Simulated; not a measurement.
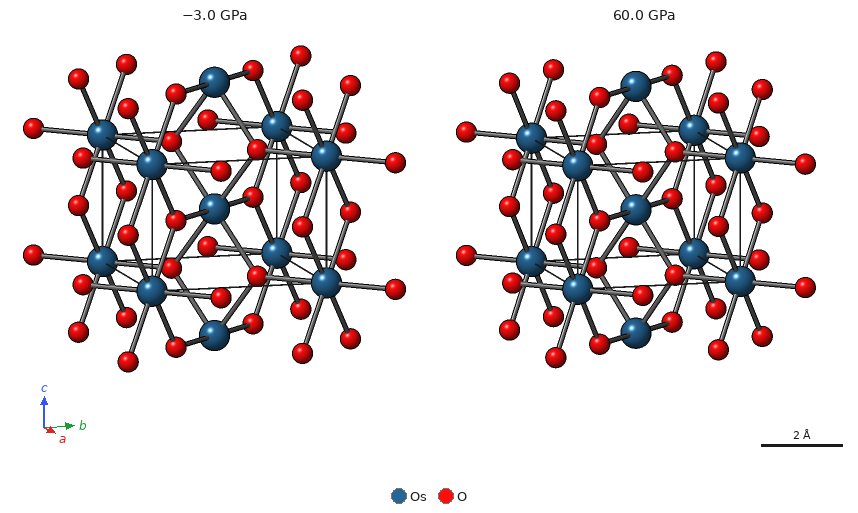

A crystal of OsO2 (set up in P4_2/mnm), relaxed (cell and atoms) at several target pressures. The picture shows the first and the last member. Style: ball-and-stick. Shown: the cell of the calculation, slightly off an axis.

Computed with an electronic-structure code: DFT PBE, scalar-relativistic, plane waves, PAW. (plane-wave cutoff 420 eV; k-point mesh 8 × 8 × 12; occupations gaussian; smearing width 0.1 eV; no spin polarisation; cell and atoms relaxed; force threshold 0.008 eV/Å)

| pressure (GPa) | volume (Å³/atom) | a (Å) | c (Å) |
| --- | --- | --- | --- |
| −3.0 | 10.983 | 4.530 | 3.211 |
| 0.0 | 10.861 | 4.509 | 3.206 |
| 3.0 | 10.746 | 4.489 | 3.200 |
| 8.0 | 10.568 | 4.458 | 3.191 |
| 15.0 | 10.344 | 4.418 | 3.180 |
| 30.0 | ? | ? | ? |
| 60.0 | 9.307 | 4.224 | 3.130 |

Question: Fill in the missing row.

Answer: Murnaghan's form V = V₀(1 + B′P/B₀)^(−1/B′), with V₀ = 10.861 Å³ from the row at zero pressure, fits the other rows with B₀ = 277 GPa and B′ = 4.17 (largest miss 0.001 Å³). At 30.0 GPa it gives 10.861 × (1 + 4.17 × 30.0/277)^(−1/4.17) = 9.932 Å³ per atom. The calculation gives 9.934 Å³/atom (a = 4.343 Å, c = 3.160 Å). The estimate is 0.002 Å³/atom too low. From the first member to the last: O–Os 1.974 → 1.860 Å, O–Os 2.022 → 1.928 Å.

The whole series:

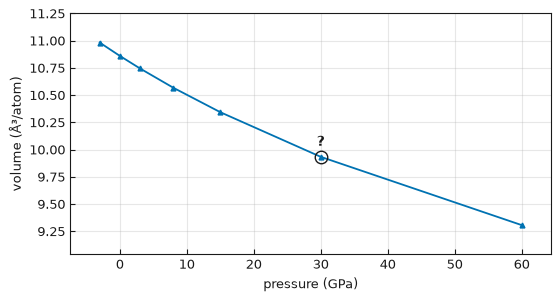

Run times: 7 of the runs behind this (inputs of 6 atoms) took 59 to 78 s of wall time each (median 65 s), on one thread of Arm Neoverse V2 (where recorded). For example: PBE cell relaxation, 65 s. Some hosts were shared, and the program was a development build.
